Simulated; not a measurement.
# Energy of MgS along an even scaling of the cell

System: MgS (2 atoms in the cell).
Method: Kohn-Sham DFT of a periodic cell, BHLYP, built-in PAW, no spin polarisation.

The 6 runs differ only in the geometry, by an even scaling of the cell at fixed fractional positions. The structure derives from a Materials Project entry.

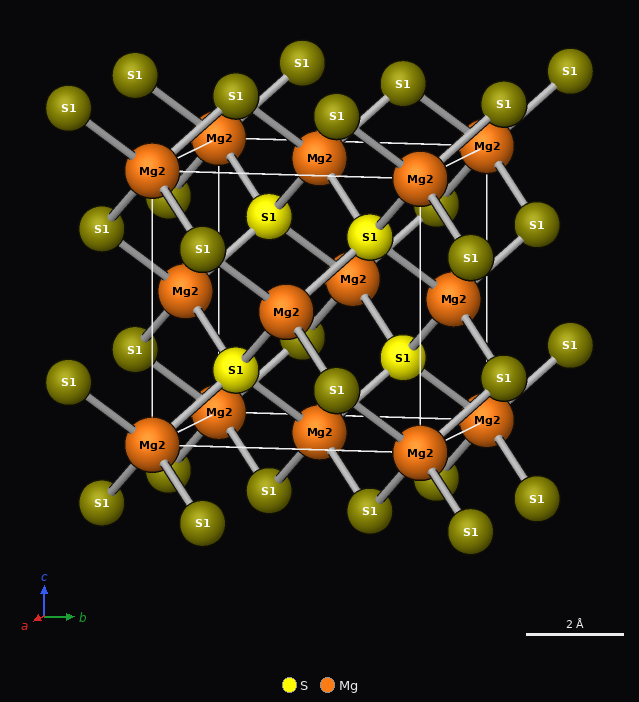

Figure 1. The structure of run 4 (ball-and-stick view of the cell 4 times as large as that of the calculation, set on its symmetry axes, seen slightly off an axis; neighbours outside the cell are drawn fainter; atoms are numbered from 1 in the order of the input).

**Input of run 4**
```yaml
crystal:
  lattice:
    - [0.0, 2.851882978, 2.851882978]
    - [2.851882978, 0.0, 2.851882978]
    - [2.851882978, 2.851882978, 0.0]
  atoms:
    - { symbol: S, position_ang: [1.425941489, 1.425941489, 1.425941489] }
    - { symbol: Mg, position_ang: [0.0, 0.0, 0.0] }
hamiltonian:
  xc: { name: BHLYP }
  pseudopotentials: { kind: paw }
kpoints:
  mp_grid: { grid: [4, 4, 4] }
scf:
  occupations: { method: fixed }
output:
  forces: true
  stress: true
  eigenvalues: true
```

Command:
```bash
dft run input.yaml --threads 1 --pin off --max-ram 2560MiB --backend cpu --events-out ev --progress --plain --runs-dir out
```

Lattice vectors (Å) and fractional positions of run 4:
```
   0.000000    2.851883    2.851883
   2.851883    0.000000    2.851883
   2.851883    2.851883    0.000000
S   0.250000  0.250000  0.250000
Mg  0.000000  0.000000  0.000000
```

Run 2 differs from it as follows:
```diff
-    - [0.0, 2.851882978, 2.851882978]
-    - [2.851882978, 0.0, 2.851882978]
-    - [2.851882978, 2.851882978, 0.0]
+    - [0.0, 2.794829947, 2.794829947]
+    - [2.794829947, 0.0, 2.794829947]
+    - [2.794829947, 2.794829947, 0.0]
-    - { symbol: S, position_ang: [1.425941489, 1.425941489, 1.425941489] }
+    - { symbol: S, position_ang: [1.397414974, 1.397414974, 1.397414974] }
```

**Results, with one run withheld**

```tsv
run	volume per atom (Å³)	free energy per atom, from the lowest run given (meV)	pressure (GPa)	gap on the mesh (eV)
1	21.376	15.76	4.30	7.49
2	21.831	?	?	?
3	22.285	0.16	1.30	7.30
4	23.195	0.00	−1.16	7.05
5	23.650	4.85	−2.22	6.93
6	24.105	12.50	−3.17	6.82
```

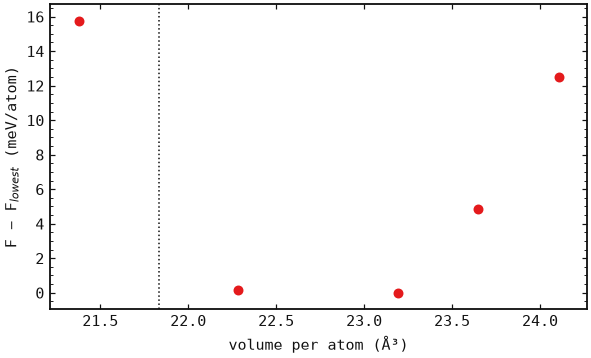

Figure 2. Free energy per atom of the runs given; the dotted line marks run 2.

What should run 2 give?

A cubic polynomial in V^(−2/3) (the Birch–Murnaghan form), fitted to the 5 runs given, misses them by at most 0.01 meV per atom. With x = V^(−2/3) − 0.12405 Å⁻², it reads F = −1.4811 − 669.77 x + 6.3029e+05 x² + 2.1469e+05 x³ (meV per atom). At run 2 it gives 5.82 meV per atom, and the run itself gives 5.83. The slope of the fit gives a pressure −dF/dV of 2.72 GPa there, and the run prints 2.72 GPa. The fit has its minimum at 22.742 Å³ per atom, where V d²F/dV² gives 61.3 GPa: the bulk modulus at this level, since symmetry fixes the shape and the positions. The gap on the mesh goes, without turning, from 7.49 eV in run 1 to 6.82 eV in run 6; run 2 has 7.43 eV. These are gaps of this functional on this mesh, which can miss the band edges; they aren't the measured gap.

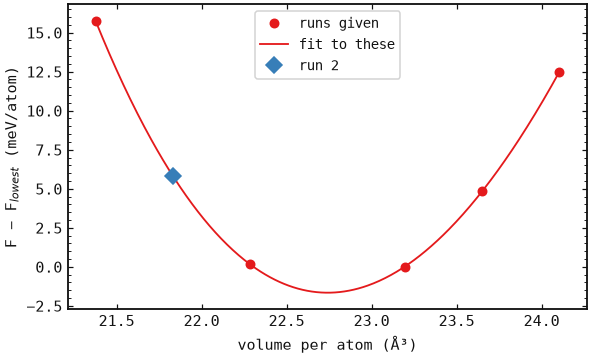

Figure 3. The fit and the withheld run.

**Output, shortened to warnings, some set-up lines, iterations and results (run 2)**
```
Warning: output.stress: scf.convergence.dr2_threshold = 1e-7 eV (the SCF's general default) is looser than the 2e-10 eV advised for a printed stress (1e-10 eV for each atom of the cell: 2). What an SCF threshold leaves in a stress goes as its square root, and in the free energy as the threshold itself, and one threshold admits the most on a small cell: of the crystals measured, under no hybrid …
Warning: output.stress: scf.exx.energy_threshold = 1e-6 eV is looser than the 2e-8 eV advised for a stress under a hybrid functional (1e-8 eV for each atom of the cell: 2). Every SCF of the exchange loop can meet its threshold on dr2 while the loop round them stops early: no threshold on dr2 bounds what that leaves in the stress. Set scf.exx.energy_threshold to 2e-8 eV or tighter. The threshold …
Basis set: ecut = 420 eV, 869 PW (Γ), exchange–correlation on 54×54×54 points (8 copies of the dense FFT grid, shifted against one another)
Symmetry: 24 space group operations
k-points: 8 of 64 (time reversal used)
Initial density: superposition of atomic densities (neutral atoms: chi_scale 0, normalization atom), corrected by the library's trained network
[...]
SCF iter   1: F=—  HF=-2836.605407 eV  |F-HF|=—  |Δ(HF+E_count)|=         —  Δρ=5.43e-3  dr2=1.91e-2  ethr=1.77e-3  ⟨swp⟩=9.2  Hψ=523  notcnv=0
SCF iter   2: F=-2836.598532 eV  HF=-2836.598799 eV  |F-HF|=2.67e-4  |Δ(HF+E_count)|=   6.61e-3  Δρ=9.57e-4  dr2=5.18e-4  ethr=3.27e-6  ⟨swp⟩=3.1  Hψ=517  notcnv=0
SCF 1 stopped early in 2 iterations: F = -2836.598532 eV  dr2 = 5.18e-4
SCF iter   1: F=—  HF=-2836.538007 eV  |F-HF|=—  |Δ(HF+E_count)|=         —  Δρ=5.94e-3  dr2=7.90e-3  ethr=3.24e-5  ⟨swp⟩=5.9  Hψ=455  notcnv=0
SCF iter   2: F=—  HF=-2836.532083 eV  |F-HF|=—  |Δ(HF+E_count)|=   5.92e-3  Δρ=2.17e-3  dr2=1.81e-3  ethr=3.24e-5  ⟨swp⟩=3.0  Hψ=258  notcnv=0
[... 9 lines ...]
SCF iter   5: F=-2836.548324 eV  HF=-2836.548324 eV  |F-HF|=7.28e-11  |Δ(HF+E_count)|=   1.19e-8  Δρ=7.30e-7  dr2=2.93e-9  ethr=1.16e-10  ⟨swp⟩=3.0  Hψ=306  notcnv=0
SCF 3 converged in 5 iterations: F = -2836.548324 eV  dr2 = 2.93e-9
SCF iter   1: F=—  HF=-2836.548324 eV  |F-HF|=—  |Δ(HF+E_count)|=         —  Δρ=5.11e-6  dr2=5.43e-9  ethr=1.88e-8  ⟨swp⟩=2.4  Hψ=227  notcnv=0
SCF iter   2: F=-2836.548324 eV  HF=-2836.548324 eV  |F-HF|=8.96e-11  |Δ(HF+E_count)|=   1.42e-9  Δρ=2.09e-6  dr2=1.82e-9  ethr=2.33e-11  ⟨swp⟩=3.5  Hψ=327  notcnv=0
SCF 4 converged in 2 iterations: F = -2836.548324 eV  dr2 = 1.82e-9
  Residual-converged pass: ⟨swp⟩=2.0  Hψ=188  notcnv=0  max |occ|·‖R‖ = 1.8e-6 eV (tolerance 2.4e-6 eV)  dr2=1.81e-9  dr2_onsite=3.29e-11  max |Δocc| = 0.0e0
hybrid outer 3: dexx = +6.612e-9 eV, tail = 4.40e-9 eV, Δε = 1.50e-4 eV (about 2.97e-5 eV left of the loop's levels), ΔF = 1.85e-17 eV/Å (tail 1.99e-17)
hybrid SCF converged: 3 outer / 13 inner (+2 warm-up), last move |dexx| = 6.61e-9 eV, tail = 4.40e-9 eV
Stability not checked: this state was not tested for a lower state beside it, because the functional holds exact exchange (a hybrid, or Hartree-Fock), whose exchange loop this test does not read (fock_operator; see scf.lower_state_search)
Free energy (F): -2836.548324 eV
Frozen-core exchange: fock
Harris-Foulkes:  -2836.548324 eV  (|F-HF|=9.00e-11)
Internal energy: -2836.548324 eV  (E = F + TS)
E sigma→0 (E₀):  -2836.548324 eV
Fermi energy:    1.530324 eV
--- Per-component energies (eV) ---
  E_band       = -458.323617
  E_kinetic    = 186.203910
  E_local      = -1865.602299  (includes V_loc(G=0)·N_el)
  E_nonlocal   = 119.276810
  E_hartree    = 678.708632
  E_xc         = -67.574599
  E_vxc        = -66.711988  (∫ρ·V_xc dr)
  E_exx        = -139.693712  (= α·E_x^exact, valence–valence)
  E_paw        = -820.548216  (= ΣΔE_a)
  E_vpaw       = 90.479744  (= ΣTr[D̂ρ^β])
  E_aug_tail   = 0.000002  (compensation charges beyond the density's cutoff)
  E_ewald      = -927.112227
  E_core_change = -0.206626  (= ΣΔE_core)
  E_smearing   = -0.000000  (= −TS)
  E_closure    = -0.000000  (closes the sum)
  Σ components = -2836.548324   (vs F -2836.548324, Δ=-4.55e-13)
--- Forces (eV/Å), atoms counted from 1 ---
  atom   1  S     -0.00000000     0.00000000     0.00000000
  atom   2  Mg     0.00000000    -0.00000000     0.00000000
  max |Σ_I F_I| component: 1.69e-16 eV/Å
--- Stress (GPa, compression-positive) ---
        2.720158      -0.000000      -0.000000
       -0.000000       2.720158       0.000000
       -0.000000       0.000000       2.720158
  P = ⅓ Tr σ = 2.7202 GPa (27.202 kbar)
```

The program warns: the exchange loop's threshold is looser than advised for the stress; the SCF threshold is looser than advised for the printed stress. Points of doubt noted for this run: forces on files of another functional.

Cost: 6 timed runs behind this (BHLYP single point; inputs of 2 atoms) took 7.9 to 8.4 s of wall time each (median 8.1 s), on one thread of Arm Neoverse V2. The hosts were shared with other jobs. The program was a development build.
